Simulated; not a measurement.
A series of calculations on CoPdO$_{2}$

## 1. Relaxation

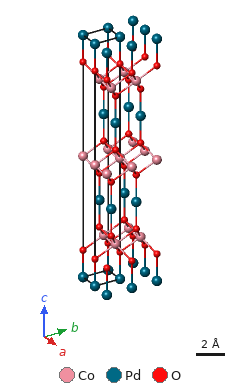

This is the input geometry for a relaxation of a crystal of CoPdO2 (set up in R-3m). A ball-and-stick model of the cell of the calculation, repeated 2 × 2 × 1 with one cell outlined, seen slightly off an axis.

Case: biaxial strain in the a-b plane of -4.0 %; c and atoms relaxed.

The calculation used DFT PBE+U, scalar-relativistic, plane waves, PAW.

The input:
```yaml
crystal:
  lattice:
    - [2.7515237427, 0.0, 0.0]
    - [-1.3757618714, 2.3828894603, 0.0]
    - [0.0, 0.0, 18.2612587173]
  atoms:
    - { symbol: Co, position: [0.6666666667, 0.3333333333, 0.8333333333] }
    - { symbol: Co, position: [0.3333333333, 0.6666666667, 0.1666666667] }
    - { symbol: Co, position: [0.0, 0.0, 0.5] }
    - { symbol: Pd, position: [0.0, 0.0, 0.0] }
    - { symbol: Pd, position: [0.6666666667, 0.3333333333, 0.3333333333] }
    - { symbol: Pd, position: [0.3333333333, 0.6666666667, 0.6666666667] }
    - { symbol: O, position: [0.3333333333, 0.6666666667, 0.7781331689] }
    - { symbol: O, position: [0.0, 0.0, 0.8885334977] }
    - { symbol: O, position: [0.0, 0.0, 0.1114665023] }
    - { symbol: O, position: [0.6666666667, 0.3333333333, 0.2218668311] }
    - { symbol: O, position: [0.6666666667, 0.3333333333, 0.4447998356] }
    - { symbol: O, position: [0.3333333333, 0.6666666667, 0.5552001644] }
basis:
  ecutwfc: 420
kpoints:
  mp_grid: { grid: [12, 12, 2] }
hamiltonian:
  xc: pbe
  hubbard: { sites: [{ species: Co, l: d, u_eff: 3.32 }] }
scf:
  occupations: { method: gaussian, width: 0.1 }
output:
  forces: true
  stress: true
  eigenvalues: true
relax:
  adjacent_minimum: "off"
  f_tol: 0.008
  max_steps: 40
  cell: { stress_tol: 0.015, fix: [a, b, gamma] }
```

Launched with:
```bash
dft run input.yaml --threads 1 --pin off --max-ram 2560MiB --backend cpu --events-out ev --progress --plain --runs-dir out
```

> Predict the outcome.

The largest moves relative to the cell, 0.016 Å, are those of O7, O8, O9, O10, O11 and O12. O9 goes along −c. Co and Pd stay in place. Cell: a = b unchanged at 2.752 Å, c 18.261 → 18.184 Å (−0.4 %). Volume −0.4 %. Among the contacts that change: Pd4–O8 2.036 → 2.011 Å, Co1–O7 1.881 → 1.888 Å. The space group stays R-3m (No. 166). The energy falls by 2.1 meV per atom in 5 accepted moves (7 points after the start). Largest force component: 0.44 eV/Å at the start, 0.00026 eV/Å at the end. Pressure: 11.08 GPa at the start and 11.54 GPa at the end. The SCF was repeated twice at an unchanged geometry on a basis and grid sized afresh for the cell, which shifted the energy by 0.2 meV per atom at most. Cost: 2 min on 1 thread of Intel(R) Xeon(R) 6975P-C (Granite Rapids), with other jobs on the host, peak memory 0.82 GiB.

Step by step:

| step | E − E(0), meV/atom | largest force component, eV/Å | pressure, GPa | volume, Å³/atom | note |
| --- | --- | --- | --- | --- | --- |
| 0 | 0.00 | 0.4379 | 11.08 | 9.978 |  |
| 1 | -1.78 | 0.2269 | 11.63 | 9.946 |  |
| 2 | -2.32 | 0.0025 | 11.63 | 9.934 |  |
| 3 | -2.31 | 0.0002 | 11.55 | 9.936 |  |
| 4 | -2.31 | 0.0001 | 11.54 | 9.937 |  |
| 5 | -2.11 | 0.0002 | 11.51 | 9.937 | same geometry, new basis |
| 6 | -2.12 | 0.0003 | 11.55 | 9.936 |  |
| 7 | -2.11 | 0.0003 | 11.54 | 9.936 | same geometry, new basis |

## 2. Relaxation

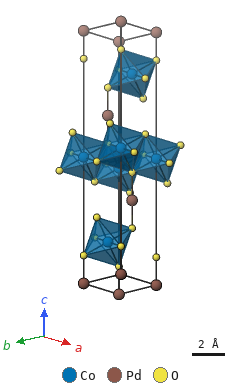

This is the input geometry for a relaxation of crystalline CoPdO2 (set up in R-3m). A polyhedral model of the cell of the calculation, seen from a free direction.

Case: biaxial strain in the a-b plane of -6.0 %; c and atoms relaxed.

All numbers below come from DFT PBE+U, scalar-relativistic, plane waves, PAW.

Input file:
```yaml
crystal:
  lattice:
    - [2.6942003314, 0.0, 0.0]
    - [-1.3471001657, 2.3332459299, 0.0]
    - [0.0, 0.0, 18.4752578429]
  atoms:
    - { symbol: Co, position: [0.6666666667, 0.3333333333, 0.8333333333] }
    - { symbol: Co, position: [0.3333333333, 0.6666666667, 0.1666666667] }
    - { symbol: Co, position: [0.0, 0.0, 0.5] }
    - { symbol: Pd, position: [0.0, 0.0, 0.0] }
    - { symbol: Pd, position: [0.6666666667, 0.3333333333, 0.3333333333] }
    - { symbol: Pd, position: [0.3333333333, 0.6666666667, 0.6666666667] }
    - { symbol: O, position: [0.3333333333, 0.6666666667, 0.7772580265] }
    - { symbol: O, position: [0.0, 0.0, 0.8894086402] }
    - { symbol: O, position: [0.0, 0.0, 0.1105913598] }
    - { symbol: O, position: [0.6666666667, 0.3333333333, 0.2227419735] }
    - { symbol: O, position: [0.6666666667, 0.3333333333, 0.4439246932] }
    - { symbol: O, position: [0.3333333333, 0.6666666667, 0.5560753068] }
basis:
  ecutwfc: 420
kpoints:
  mp_grid: { grid: [12, 12, 2] }
hamiltonian:
  xc: pbe
  hubbard: { sites: [{ species: Co, l: d, u_eff: 3.32 }] }
scf:
  occupations: { method: gaussian, width: 0.1 }
output:
  forces: true
  stress: true
  eigenvalues: true
relax:
  adjacent_minimum: "off"
  f_tol: 0.008
  max_steps: 40
  cell: { stress_tol: 0.015, fix: [a, b, gamma] }
```

Command:
```bash
dft run input.yaml --threads 1 --pin off --max-ram 2560MiB --backend cpu --events-out ev --progress --plain --runs-dir out
```

Where does the relaxation end?

Over 5 accepted moves (7 points after the start) the energy falls by 2.5 meV per atom. Largest force component: 0.45 eV/Å at the start, under 0.0001 eV/Å at the end. The pressure goes from 18.07 to 18.95 GPa. At 2 points the geometry stayed and the basis and grid were re-selected for the new cell (energy shift of 0.2 meV per atom at most each time). The largest moves relative to the cell, 0.017 Å, are those of O7, O8, O9, O10, O11 and O12. O10 goes along +c. Co and Pd stay in place. The volume changes by −0.6 %, with a = b unchanged at 2.694 Å, c 18.475 → 18.367 Å (−0.6 %). Some distances before and after: Pd4–O8 2.043 → 2.015 Å, Co1–O7 1.869 → 1.875 Å. The space group stays R-3m (No. 166). The run took 2.1 min on 1 thread of Intel(R) Xeon(R) 6975P-C (Granite Rapids) (shared host), peak memory 0.81 GiB.

History of the run:

| step | E − E(0), meV/atom | largest force component, eV/Å | pressure, GPa | volume, Å³/atom | note |
| --- | --- | --- | --- | --- | --- |
| 0 | 0.00 | 0.4483 | 18.07 | 9.678 |  |
| 1 | -2.14 | 0.2381 | 18.92 | 9.638 |  |
| 2 | -2.80 | 0.0047 | 19.15 | 9.618 |  |
| 3 | -2.78 | 0.0021 | 18.99 | 9.622 |  |
| 4 | -2.78 | 0.0001 | 18.94 | 9.623 |  |
| 5 | -2.54 | 0.0001 | 18.90 | 9.623 | same geometry, new basis |
| 6 | -2.54 | 0.0000 | 18.95 | 9.622 |  |
| 7 | -2.54 | 0.0000 | 18.95 | 9.622 | same geometry, new basis |

## 3. Series

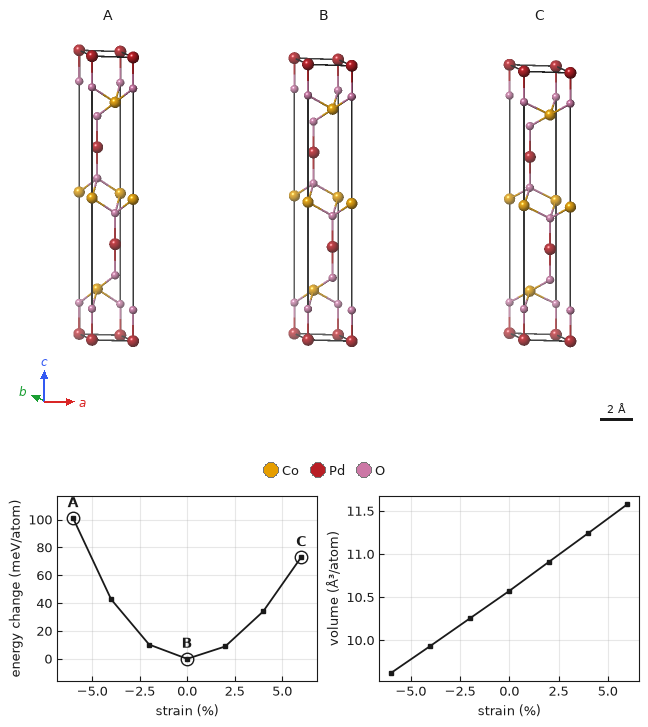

Members of a series of calculations on crystalline CoPdO2 (set up in R-3m), marked on the first curve. The picture is a ball-and-stick view of the cell of the calculation, seen slightly off an axis.

Computed with an electronic-structure code, DFT PBE+U, scalar-relativistic, plane waves, PAW. Set-up: plane-wave cutoff 420 eV; k-point mesh 12 × 12 × 2; occupations gaussian; smearing width 0.1 eV; U Co 3.32 eV; no spin polarisation.

Question: Which kind of strain is it, and how does the structure respond?

Answer: Biaxial strain in the a–b plane, c and atoms relaxed. A (strain −6.0 %): energy change 101 meV/atom, volume 9.62 Å³ per atom. B (strain 0.0 %): energy change 0.0 meV/atom, volume 10.57 Å³ per atom. C (strain 6.0 %): energy change 73.0 meV/atom, volume 11.58 Å³ per atom. The rest compares A with C. Cell: a = b 2.694 → 3.038 Å (+12.8 %), c 18.367 → 17.382 Å (−5.4 %). Volume +20.3 %. Near-neighbour distances before and after: Co–O 1.875 → 1.973 Å, O–Pd 2.015 → 1.993 Å.
